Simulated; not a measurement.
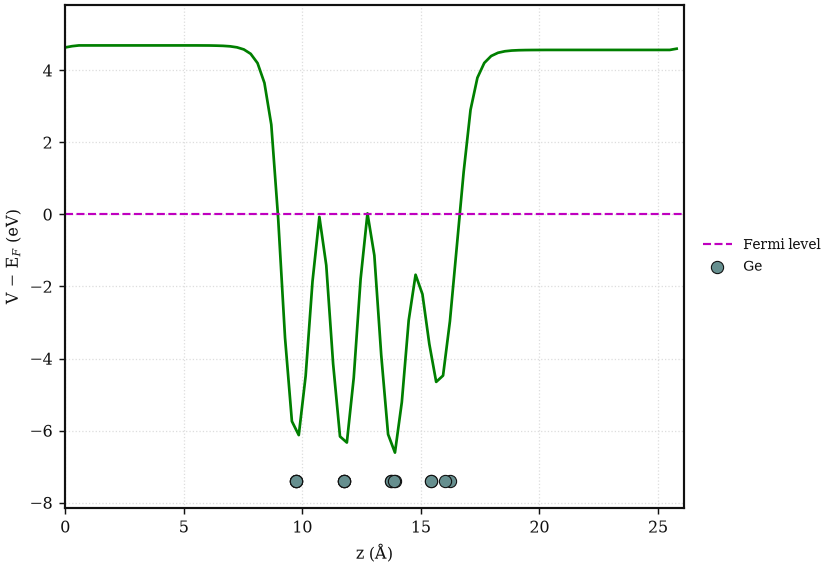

Plane-averaged electrostatic potential energy of an electron across the slab; circles at the bottom mark the heights of the atoms. System: a (110) slab cut from Ge (Fd-3m), 16 atoms in the cell, the slab at its places in the relaxed adsorbed structure. Computed with an electronic-structure code: DFT PBE+D3(BJ), scalar-relativistic, plane waves, PAW, no spin polarisation, 3×4×1 k mesh, 420 eV cutoff.

The work function is 4.56 eV at the right face and 4.69 eV at the left. The vacuum levels differ by 0.13 eV, so the slab carries a dipole along its normal. The outermost atoms are 6.5 Å apart, which leaves 19.6 Å of vacuum in a cell 26.1 Å high.

The atoms aren't at rest in this cell (largest force 0.3 eV/Å), so the relaxed material can differ.

The PBE+D3(BJ) single point behind this (16 atoms in its input) took 38 s of wall time on 4 threads of Arm Neoverse V1, with a peak memory of 3 GiB. The host was shared, so the time is rough. The program was a development build.
